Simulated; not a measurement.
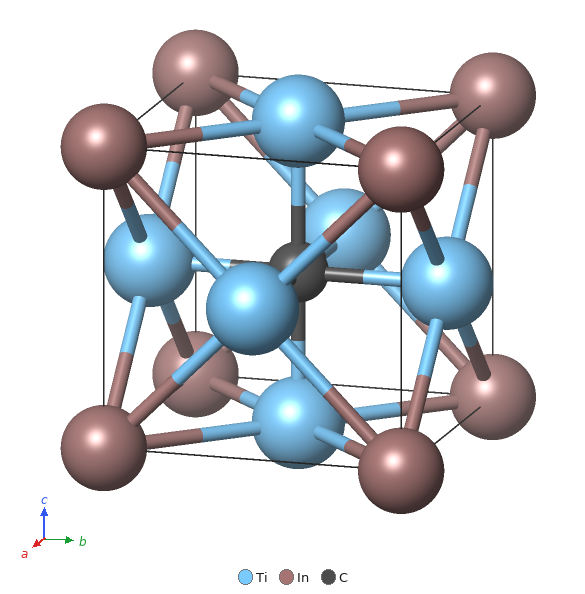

The crystal in a ball-and-stick representation, seen slightly off an axis. Lines trace the edges of the simulation cell.

Input deck:
```yaml
crystal:
  lattice:
    - [4.2462580888, 0.0, 0.0]
    - [0.0, 4.2462580888, 0.0]
    - [0.0, 0.0, 4.2462580888]
  atoms:
    - { symbol: Ti, position: [0.5, 0.5, 0.0] }
    - { symbol: Ti, position: [0.5, 0.0, 0.5] }
    - { symbol: Ti, position: [0.0, 0.5, 0.5] }
    - { symbol: In, position: [0.0, 0.0, 0.0] }
    - { symbol: C, position: [0.5, 0.5, 0.5] }
basis:
  ecutwfc: 420
kpoints:
  mp_grid: { grid: [8, 8, 8] }
  band_path:
    path:
      - [[0.0, 0.0, 0.0], [0.0, 0.5, 0.0], [0.5, 0.5, 0.0], [0.0, 0.0, 0.0], [0.5, 0.5, 0.5], [0.0, 0.5, 0.0]]
      - [[0.5, 0.5, 0.5], [0.5, 0.5, 0.0]]
    npoints: 14
hamiltonian:
  xc: pbe
scf:
  occupations: { method: gaussian, width: 0.1 }
output:
  forces: true
  stress: true
  eigenvalues: true
  populations: true
  dos: { projected: true, de: 0.02, nscf_kmesh: { grid: [12, 12, 12] } }
  bader: true
```

Setup: DFT PBE, scalar-relativistic, plane waves, PAW; an energy cutoff of 420 eV, Brillouin-zone sampling on an 8×8×8 mesh, Gaussian smearing of 0.1 eV, no spin polarisation.

What does a Bader analysis give?

Ti +1.19 e; In -1.33 e; C -2.24 e.

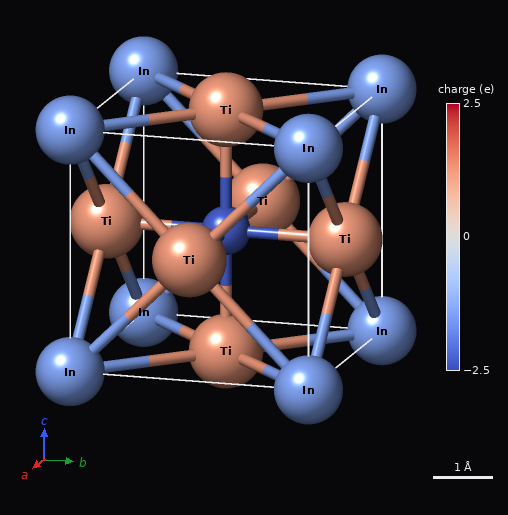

The atoms coloured by those charges.

It goes back to a structure listed in the Materials Project. Earlier steps of the study may have refined or changed the cell and positions. It was the input of a calculation with the program.

Run time: the PBE single point behind this (5 atoms in its input) took 69 s (wall time) on one thread (processor not recorded). The program was a development build.
